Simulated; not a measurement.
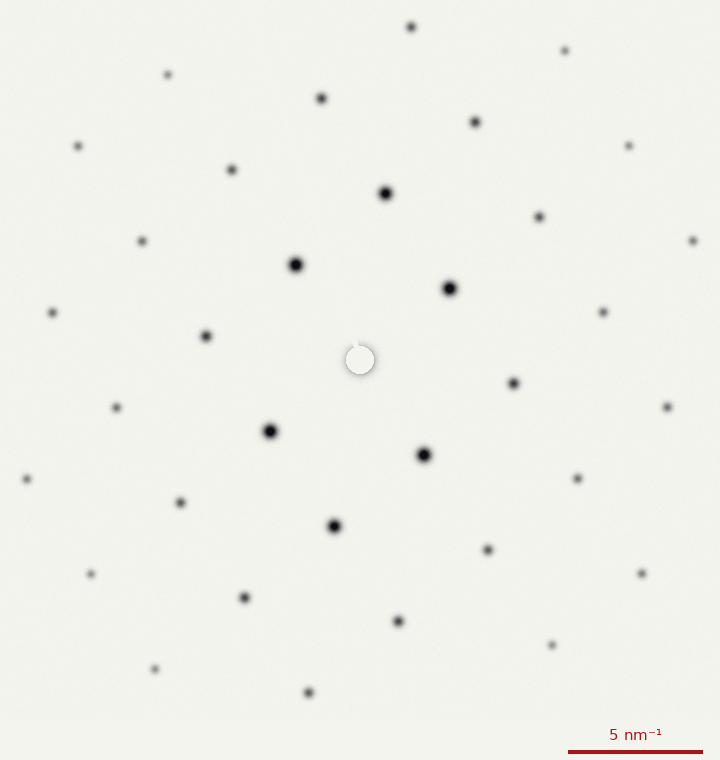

The pattern is a kinematic simulation for 300 kV electrons (no multiple scattering; isotropic B = 0.5 Å²).

Phase: CuO, space group C2/c (No. 15), a = 4.68 Å, b = 3.43 Å, c = 5.13 Å, β = 99.31°. Structure: the input geometry of an electronic-structure calculation (not necessarily at equilibrium).

```cif
data_structure
_symmetry_space_group_name_H-M 'C2/c'
_symmetry_Int_Tables_number 15
_cell_length_a 4.6832
_cell_length_b 3.4288
_cell_length_c 5.1297
_cell_angle_alpha 90.000
_cell_angle_beta 99.309
_cell_angle_gamma 90.000
_cell_volume 81.29
loop_
_atom_site_label
_atom_site_type_symbol
_atom_site_symmetry_multiplicity
_atom_site_Wyckoff_symbol
_atom_site_fract_x
_atom_site_fract_y
_atom_site_fract_z
_atom_site_occupancy
Cu1 Cu 4 c 0.75000 0.75000 0.00000 1
O1 O 4 e 0.50000 0.92810 0.25000 1
```

> Which low-index zone axis gives this pattern?

The spots form a centred rectangular net with both shortest vectors at d = 2.33 Å, 85.5° apart. They index as 1 1 1 and 1 -1 1, so the zone axis is [10-1].

The calculation behind this (4 atoms in its input) needed 38 s of wall time on 4 threads of Arm Neoverse V1, with a peak memory of 1.1 GiB. Command: `dft run input.yaml --threads 4 --pin off --max-ram 10240MiB --backend cpu --events-out ev --progress --plain --runs-dir out`. The host was shared with other jobs. The program was a development build.
